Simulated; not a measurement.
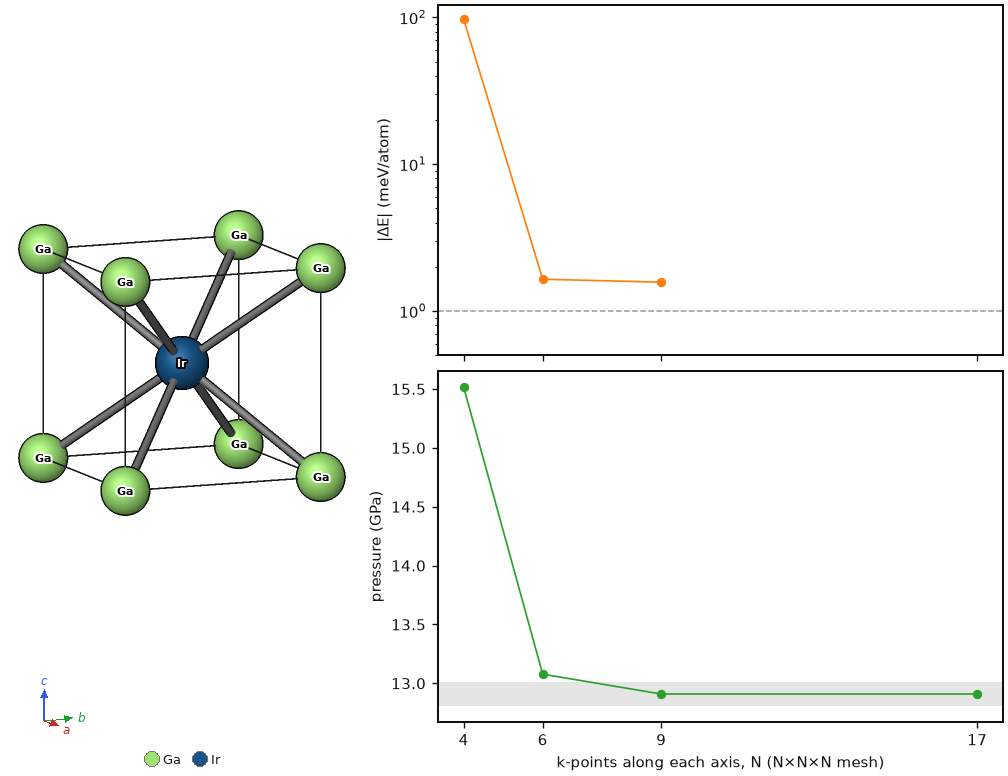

Beside the plot: the structure.

Convergence test: the k-point mesh is varied and all else is held.
The run: GaIr (Pm-3m, 2 atoms in the cell), by DFT, PBE, PAW with the program's default frozen-core files, scalar-relativistic; cutoff 420 eV, Fermi–Dirac smearing of 0.05 eV.
ΔE is the free energy less its value at the densest setting, 17×17×17.
Dashed lines or grey bands mark the tolerance: 1 meV/atom and 0.1 GPa.

**What is enough for the free energy to 1 meV/atom?**

The free energy at the last setting but one, 9×9×9, is still more than 1 meV/atom from the densest setting's value, so the scan doesn't show it converged. It is off by 97 meV/atom at 4×4×4, 1.6 meV/atom at 6×6×6 and 1.6 meV/atom at 9×9×9 (always above it).

**And the pressure, to 0.1 GPa?**

The pressure is within 0.1 GPa of the densest setting's value from 9×9×9 on. It is 15.5 GPa at 4×4×4, 13.1 GPa at 6×6×6 and 12.9 GPa at 17×17×17.

Cost: 4 timed runs behind this (inputs of 2 atoms) took 1.9 to 4.2 s of wall time each, on one thread of Intel Xeon 6975P-C (Granite Rapids). The hosts were shared, so the times are rough. The program was a development build.
